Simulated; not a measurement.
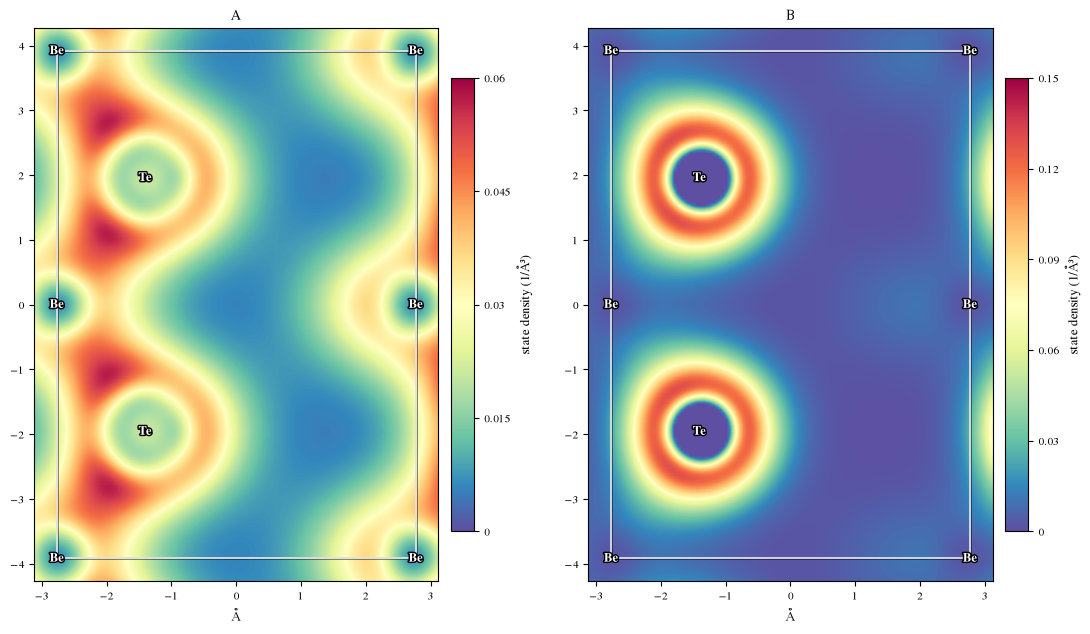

BeTe: densities of the states in two energy windows, on the (101) plane of the conventional cell.

Space group F-43m; the calculation finds a residual pressure of about 2 GPa at this fixed cell. Spin-orbit coupling, left out here, splits and shifts the levels of such heavy elements, by tenths of an eV up to several eV.

These are results of DFT PBEsol, scalar-relativistic, plane waves, PAW, not measurements.

The plotted fields are those of the smooth pseudo-waves, so they aren't physical inside the PAW spheres.

### Match the panels to the energy ranges (zero at the valence-band maximum): −12.7 to −10.6 eV and −5.9 to −3.9 eV.

Panel A: −5.9 to −3.9 eV, the lower third of the upper valence band, mainly Te 5p (80 %) and Be 2s (20 %).
Panel B: −12.7 to −10.6 eV, a separate group of bands, mainly Te 5s (85 %) and Be 2s (10 %).
The characters are Löwdin shares on a minimal set of atomic orbitals.

Timing: of two timed runs behind this (inputs of 2 atoms), the shorter took 6.3 s of wall time and the longer 35 s, on one thread of Arm Neoverse N1. The hosts were shared, and the program was a development build.
